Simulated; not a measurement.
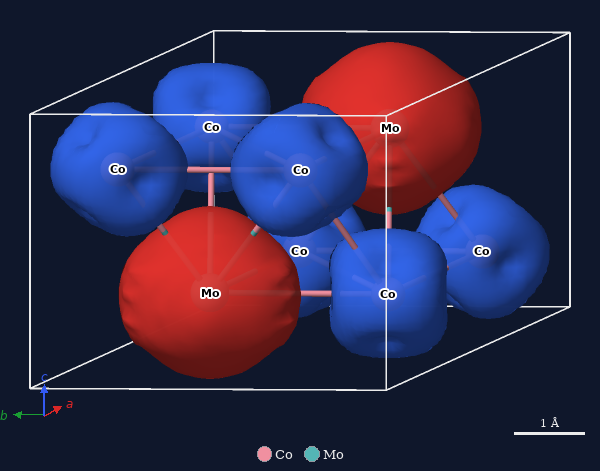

Figure. Co$_{3}$Mo. Isosurfaces of the spin density (up minus down) at +0.01 (blue) and −0.01 e/Å³ (red), seen at an oblique angle. Sticks mark near contacts.

Space group P6₃/mmc; a structure taken from a database or generated by program, which may or may not match a known phase; spin-polarised.

These are results of DFT PBE, scalar-relativistic, plane waves, PAW, not measurements.

In a PAW calculation such maps are meaningful between the atoms, not at the nuclei.

Q: Describe the spin distribution.

A: The largest spin moments sit on Co: +0.4 μB (×6) in one cell of 8 atoms, with smaller moments on other sites: Mo (up to −0.16 μB): parallel moments on the main sites in this solution. The cell of the calculation (8 atoms) carries 1.9 μB of net spin moment.

Run time: a run of the PBE cell relaxation behind this (8 atoms in its input) took 26 min of wall time on one thread of Intel Xeon at 2.5 GHz (Skylake/Cascade Lake), with a peak memory of 1.4 GiB. The host was shared, so the time is rough. The program was a development build.
